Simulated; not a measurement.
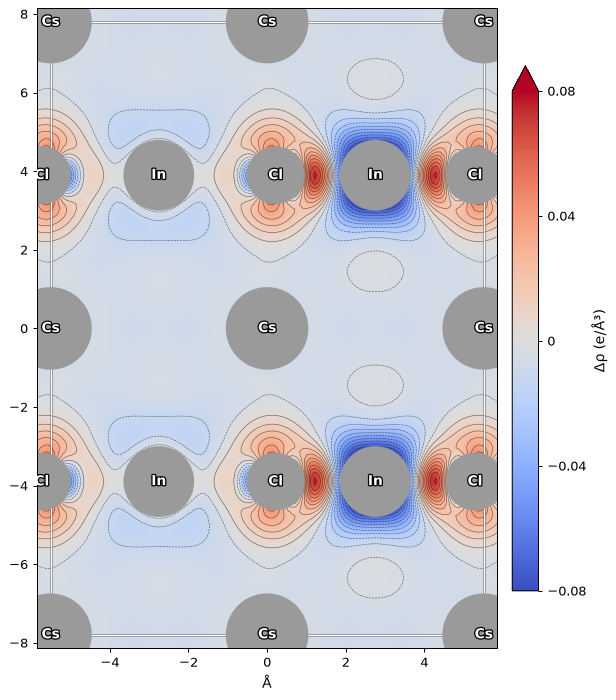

Figure 1: CsInCl3. Density of the crystal less the sum of free-atom densities: a map on the (110) plane of the conventional cell, with grey discs over the atomic cores. Cores are masked to 1.0 Å (Cs), 0.9 Å (In) and 0.7 Å (Cl).

Space group Fm-3m; the calculation finds a residual pressure of about −2 GPa at this fixed cell. The cell comes from a database of computed structures, not from a measurement.

The calculation used DFT LDA, scalar-relativistic, plane waves, PAW.

The plotted fields are those of the smooth pseudo-waves, so they aren't physical inside the PAW spheres.

Question: Where does charge go when the atoms form this crystal?

Answer: Cl–In (2.54 Å): Δρ is +0.04 e/Å³ at the midpoint. Over the whole cell, outside the masked cores, the largest gain, 0.07 e/Å³, lies 1.0 Å from a chlorine nucleus and 1.6 Å from an indium one, and the largest loss lies at the edge of the masked core of In. In all about 0.16 e an atom is rearranged against the free atoms. Bader charges: Cs +0.88, In +0.81 to +1.49 and Cl −0.68 e.

Run time: the run behind this (10 atoms in its input) took 52 s (wall time) on 2 threads of Arm Neoverse N1, with a peak memory of 0.62 GiB. The command was `dft run input.yaml --threads 2 --pin off --max-ram 4096MiB --backend cpu --events-out ev --progress --plain --runs-dir out`. The host was shared, and the program was a development build.
